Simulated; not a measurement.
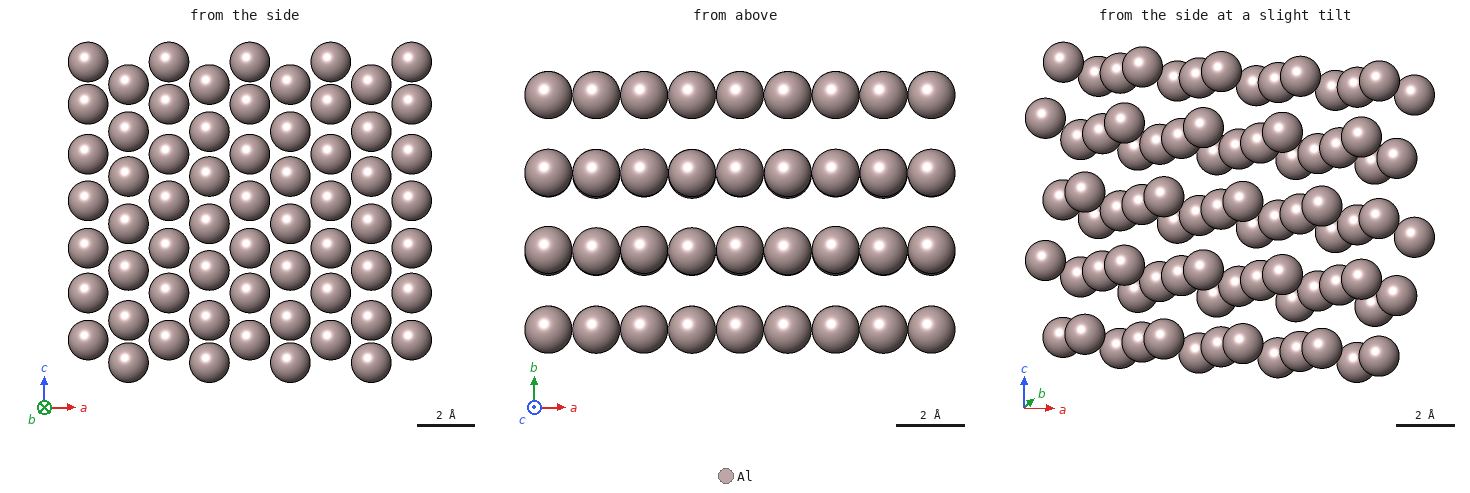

A spheres-only picture of a periodic slab, seen from the side, from above and from the side at a slight tilt. The surface normal points up in side views; the vacuum is left out. 4×1 cells are drawn in the plane, with atoms at the edges repeated.

The cell holds 14 Al. The slab was cut from bulk Al (Fm-3m).

**Read the thickness off the scale bar.**

About 11 Å from the lowest to the highest atom.

**What layers make up the slab, from top to bottom?**

14 planes: Al / Al / Al / Al / Al / Al / Al / Al / Al / Al / Al / Al / Al / Al.

**Name the surface by its Miller indices.**

(2 1 1).

Theory: DFT PBEsol, scalar-relativistic, plane waves, PAW. Numerical settings: a 420 eV plane-wave basis, k-points on a 12×5×1 grid, Gaussian smearing of 0.1 eV, no spin polarisation.

**Give the work function of each face.**

4.22 eV on both faces.

The model was built from a structure based on an entry of the Crystallography Open Database, from which, or from its relaxed cell, a slab was cut. The atoms were relaxed in a fixed cell with DFT PBEsol, scalar-relativistic, plane waves, PAW.

Run time: the PBEsol relaxation behind this (14 atoms in its input) took 2 min on one thread of Arm Neoverse V2, with a peak memory of 0.67 GiB. Launch command: `dft run input.yaml --threads 1 --pin off --max-ram 2560MiB --backend cpu --events-out ev --progress --plain --runs-dir out`. The host was shared, so the time is rough. The program was a development build.
